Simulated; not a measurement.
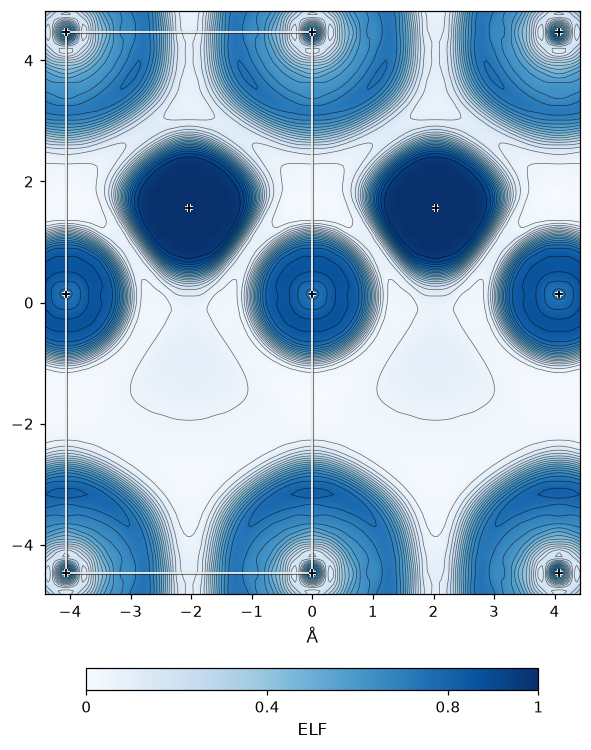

The electron localisation function on a plane through atoms (crosses mark nuclei in the plane).

Theory: Kohn-Sham DFT of a periodic cell, LDA, built-in PAW.

Candidates:
A. CaHI, a = 4.07 Å, b = 4.07 Å, c = 8.94 Å, α = 90.00°, β = 90.00°, γ = 90.00°. Space group P4/nmm; not relaxed (largest force 0.8 eV/Å); computed pressure about −4 GPa in this cell.
B. Te, a = 7.74 Å, b = 4.35 Å, c = 6.06 Å, α = 90.00°, β = 90.90°, γ = 90.00°. Space group C2/m; a structure from a database of computed crystals, not necessarily the ambient phase; computed pressure about −4 GPa in this cell.
C. ZrS, a = 5.25 Å, b = 5.25 Å, c = 5.25 Å, α = 90.00°, β = 90.00°, γ = 90.00°. Space group Fm-3m; computed pressure about −9 GPa in this cell.

> Which candidate gave the map?

Candidate A: CaHI on the (010) plane of the conventional cell, which holds I, Ca and H. Ca–H (2.49 Å): the ELF climbs to about 1 towards the hydrogen.

Wall times: LDA single point (3 atoms), 5.8 s; LDA band structure (2 runs, 2 to 6 atoms), 1.7 to 46 s each. They ran on 2 threads of Intel Xeon Platinum 8375C (Ice Lake) or Intel Xeon at 2.5 GHz (Skylake/Cascade Lake). This isn't a like-for-like benchmark. The hosts were shared, and the program was a development build.
